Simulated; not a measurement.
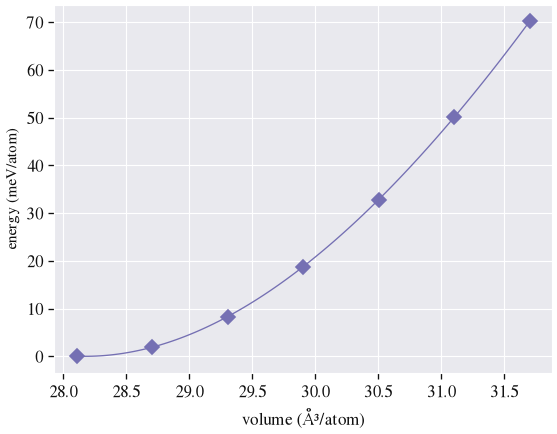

The plot gives the computed energy against volume for Sb, space group P2_1/m (No. 11).

Structure:
```cif
data_structure
_symmetry_space_group_name_H-M 'P 1'
_symmetry_Int_Tables_number 1
_cell_length_a 3.1224
_cell_length_b 4.3475
_cell_length_c 4.4060
_cell_angle_alpha 90.000
_cell_angle_beta 90.506
_cell_angle_gamma 90.000
_cell_volume 59.81
loop_
_atom_site_label
_atom_site_type_symbol
_atom_site_fract_x
_atom_site_fract_y
_atom_site_fract_z
_atom_site_occupancy
Sb1 Sb 0.01139 0.25000 0.24117 1
Sb2 Sb 0.98861 0.75000 0.75883 1
```

Computed with an electronic-structure code: all-electron LAPW DFT, no spin polarisation; energies at scaled volumes of the given cell, shape and fractions fixed, counted from the fit's minimum, third-order Birch-Murnaghan fit. Level: LDA.

k mesh 9×6×6; occupations Fermi–Dirac; smearing width 0.05 eV; potentials all electron LAPW, scalar relativistic; program settings basis error eV/atom 0.001.

This calculation gives: equilibrium volume 28.18 Å³/atom and bulk modulus 63.4 GPa.

Now the level changes from LDA to PBEsol. What happens?

The equilibrium volume rises from 28.18 to 28.74 Å³/atom (+2.0 %) and the bulk modulus falls from 63.4 to 60.7 GPa (−4.3 %).

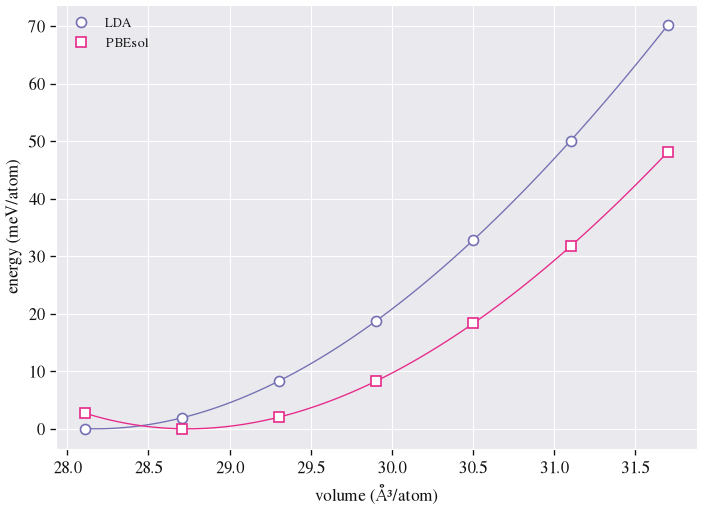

The two results together.

For LDA, limits of the calculation: the fit and the printed pressures may not fully agree, or the minimum may lie near the end of the range; the atomic fractions, and in a volume scan the shape, are frozen while scaling, which makes layered, chain and framework solids too stiff.

For PBEsol, limits of the calculation: the atomic fractions, and in a volume scan the shape, are frozen while scaling, which makes layered, chain and framework solids too stiff.

V0 and the bulk modulus come from third-order Birch–Murnaghan fits.

Wall times with 2 atoms in the input: PBEsol equation of state, 3.8 min; LDA equation of state, 4.2 min. They ran on one thread of Intel Xeon at 2.7 GHz. Each time covers all that its run computed. The hosts were shared with other jobs. The program was a development build.
